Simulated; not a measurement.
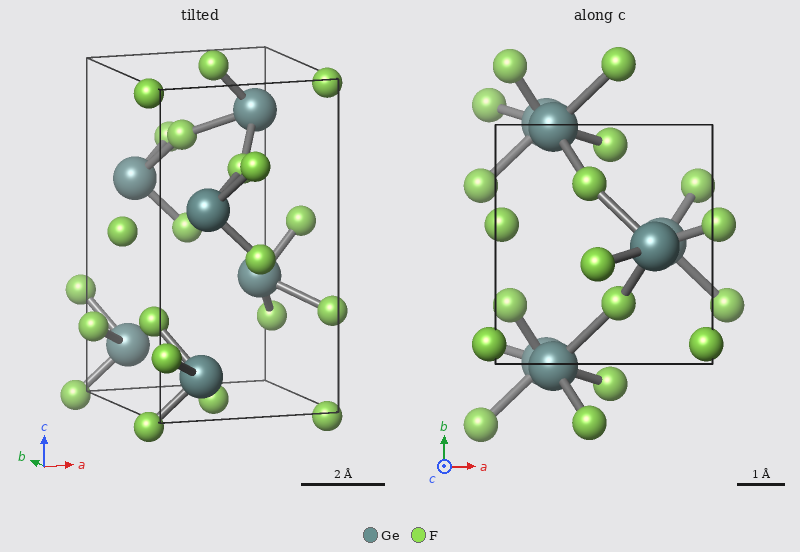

Ball-and-stick model, viewed slightly off an axis and along the c axis. The box is the conventional unit cell; atoms on or close to its faces, edges and corners are drawn wherever they repeat. Some neighbours outside the box are added. Cell: a = 4.64 Å, b = 5.11 Å, c = 8.24 Å, α = 90.00°, β = 90.00°, γ = 90.00°.

The model is a structure as deposited in the Crystallography Open Database, scaled to 97.4 % of the listed volume; its atoms and cell weren't optimised. The program was used for an electronic-structure calculation on it.

What structure is drawn here?

Formula: GeF₂. Space group P2_12_12_1 (No. 19), lattice primitive orthorhombic. Atoms per cell: 12 (4 Ge, 8 F). Ge is coordinated by three F in a trigonal pyramidal arrangement at about 1.8 to 2.1 Å. F takes two kinds of site: 4a with one Ge at about 1.8 Å; 4a with two Ge in a bent arrangement at about 1.9 to 2.1 Å. The bonds build GeF2 chains along [010].

All computed values are from DFT, PAW plane waves, PBE. Settings: wavefunction cutoff 420 eV, a 6×5×3 k-point grid, Fermi-Dirac smearing of 0.1 eV, no spin polarisation.

Is the electronic structure metallic or gapped?

An insulator at this level, with a gap of 4.09 eV on the k-mesh.

What net charge does each kind of atom have (Bader)?

Ge +1.50 e; F -0.75 e.

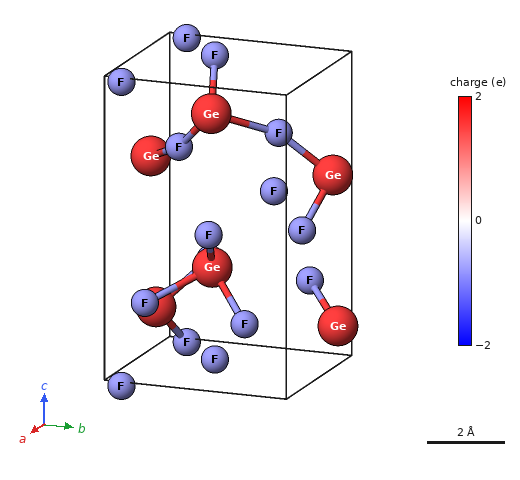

The atoms coloured by those charges. The run's cell of 12 atoms is drawn.

Has the structure come to rest?

No. The largest force is 1.41 eV/Å. The pressure is 6.5 GPa, so the cell would expand.

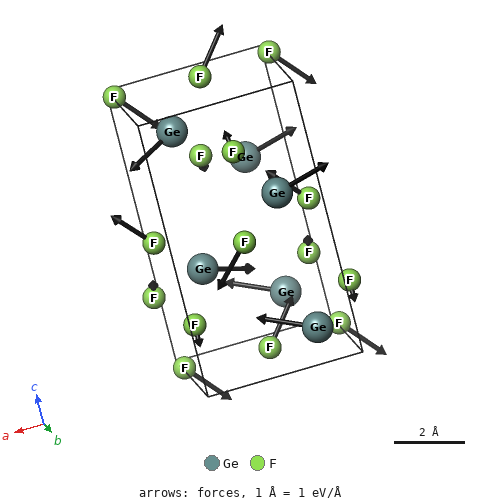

The forces as arrows. The run's cell of 12 atoms is drawn.

Timing: the run behind this (12 atoms in its input) took 1.9 min on one thread (processor not recorded). The program was a development build.
